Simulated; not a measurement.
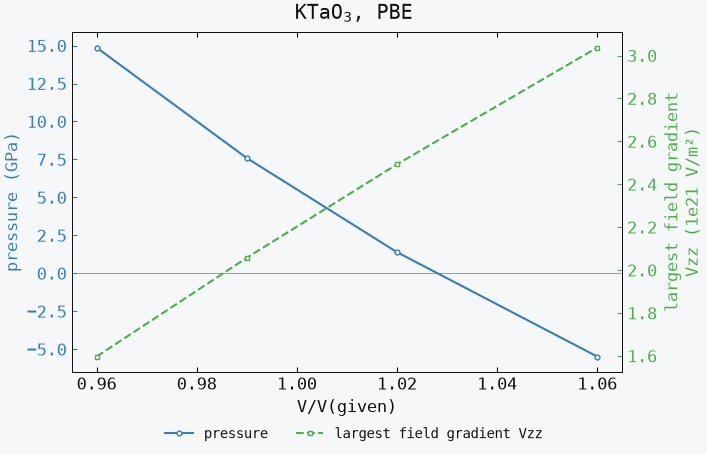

The figure shows the pressure and largest field gradient Vzz against V/V(given) for KTaO₃, space group Pm-3m (No. 221).

Starting cell:
```yaml
crystal:
  lattice:
    - [3.98830, 0.00000, 0.00000]
    - [0.00000, 3.98830, 0.00000]
    - [0.00000, 0.00000, 3.98830]
  atoms:
    - { symbol: K, position: [0.50000, 0.50000, 0.50000] }
    - { symbol: Ta, position: [0.00000, 0.00000, 0.00000] }
    - { symbol: O, position: [0.50000, 0.00000, 0.00000] }
    - { symbol: O, position: [0.00000, 0.50000, 0.00000] }
    - { symbol: O, position: [0.00000, 0.00000, 0.50000] }
```

Computed with an electronic-structure code: periodic Kohn-Sham DFT of a crystal at fixed atoms, scaled to the stated factor times the given cell; pressure positive in compression. Level: PBE.

| setting | value |
| --- | --- |
| method | frozen-core PAW |
| relativity | scalar |
| k mesh | 5×5×5 |
| occupations | Fermi–Dirac |
| smearing width | 0.01 eV |
| wave cutoff | 420 eV |
| PAW set | soft_2 |

V(given) is 12.69 Å³/atom.

Read off the course of the pressure.

It falls from 14.9 GPa at V/V(given) 0.96 to −5.5 GPa at 1.06, and changes sign near 1.03.

What does the largest field gradient Vzz do across the range?

It rises from 1.597 1e21 V/m² at V/V(given) 0.96 to 3.037 1e21 V/m² at 1.06.

Limits of the calculation: field gradient without spin-orbit coupling on heavy atoms; no spin-orbit coupling on heavy atoms.

The computed values:

| V/V(given) | pressure (GPa) | largest field gradient Vzz (1e21 V/m²) |
| --- | --- | --- |
| 0.96 | 14.9 | 1.597 |
| 0.99 | 7.6 | 2.057 |
| 1.02 | 1.4 | 2.493 |
| 1.06 | −5.5 | 3.037 |

Cost: 4 timed runs behind this (inputs of 5 atoms) took 1.4 to 1.5 s of wall time each, on 2 threads of Intel Xeon 6975P-C (Granite Rapids). Launch command: `dft run input.yaml --threads 2 --pin off --max-ram 6144MiB --backend cpu --events-out ev --progress --plain --runs-dir out`. The hosts were shared, and the program was a development build.
